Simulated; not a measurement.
Crystal: PtS₂, the input geometry of an electronic-structure calculation (not necessarily at equilibrium); the starting structure was generated, so it need not be a known form of this composition.

```
Pt S
1.0
     5.97250    0.00000    0.00000
     0.00000    5.97250    0.00000
     0.00000    0.00000    5.97250
Pt S
4 8
Direct
  0.00000 0.00000 0.00000
  0.00000 0.50000 0.50000
  0.50000 0.00000 0.50000
  0.50000 0.50000 0.00000
  0.25000 0.75000 0.75000
  0.25000 0.25000 0.75000
  0.25000 0.25000 0.25000
  0.25000 0.75000 0.25000
  0.75000 0.75000 0.25000
  0.75000 0.25000 0.25000
  0.75000 0.25000 0.75000
  0.75000 0.75000 0.75000
```

Q: What does its first Brillouin zone look like, and which path through it is standard?

A: It has a face-centred cubic lattice (cF; extended symbol cF2). The zone is a truncated octahedron in its combinatorial type: 14 faces (6 with 4 edges, 8 with 6 edges), 36 edges, 24 vertices. Path: Γ–X–U | K–Γ–L–W–X.

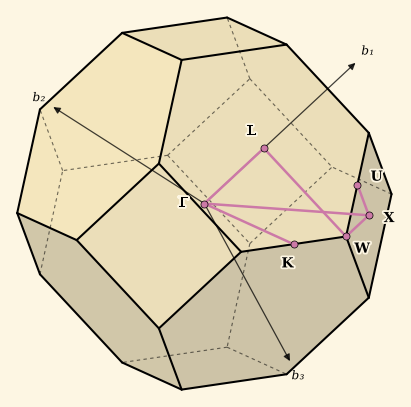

Labels and path follow the convention of Hinuma et al. (2017), as computed by seekpath; the arrows show the directions of the reciprocal primitive vectors b₁, b₂, b₃, in which coordinates are given; lengths include the factor 2π.

| point | k₁ | k₂ | k₃ | length of k (1/Å) |
| --- | --- | --- | --- | --- |
| Γ | 0 | 0 | 0 | 0.000 |
| X | 1/2 | 0 | 1/2 | 1.052 |
| L | 1/2 | 1/2 | 1/2 | 0.911 |
| W | 1/2 | 1/4 | 3/4 | 1.176 |
| K | 3/8 | 3/8 | 3/4 | 1.116 |
| U | 5/8 | 1/4 | 5/8 | 1.116 |

Run time: the PBE single point behind this (3 atoms in its input) took 50 s of wall time on one thread of Arm Neoverse N1, with a peak memory of 0.39 GiB. Command: `dft run input.yaml --threads 1 --pin off --max-ram 2048MiB --backend cpu --events-out ev --progress --plain --runs-dir out`. The host was shared, so the time is rough. The program was a development build.
